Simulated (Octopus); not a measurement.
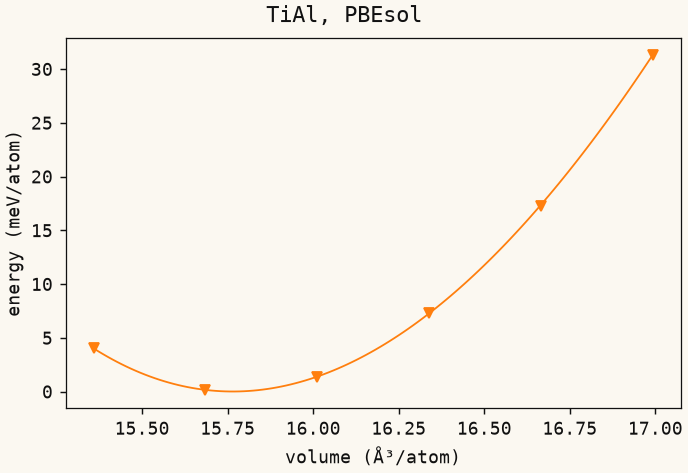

The plot gives the computed energy against volume for TiAl, space group P4/mmm (No. 123).

Cell as given: a = 2.837 Å, b = 2.837 Å, c = 4.059 Å, α = 90.00°, β = 90.00°, γ = 90.00°; 2 atoms.

Computed with Octopus 16.4: DFT on a real-space grid with pseudopotentials, no spin polarisation; energies at scaled volumes of the given cell, shape and fractions fixed, counted from the fit's minimum, third-order Birch-Murnaghan fit. Level: PBEsol.

- k mesh: 9×9×7
- occupations: Fermi–Dirac
- smearing width: 0.05 eV
- potentials: pseudodojo_pbesol
- program settings: grid points 24,24,35

Give the values behind the plot as a table.

```tsv
volume (Å³/atom)	energy (meV/atom)
15.36	4.01
15.68	0.16
16.01	1.34
16.34	7.34
16.67	17.30
16.99	31.31
```

Caveats: shape and atomic fractions are frozen while scaling, which makes layered, chain and framework solids too stiff.

Time and hardware: 7 timed runs behind this (PBEsol equation of state; inputs of 2 atoms) took 6.6 to 46 min of wall time each (median 7.6 min), on one thread of Intel Xeon Platinum 8259CL (Skylake/Cascade Lake). The hosts were shared with other jobs.
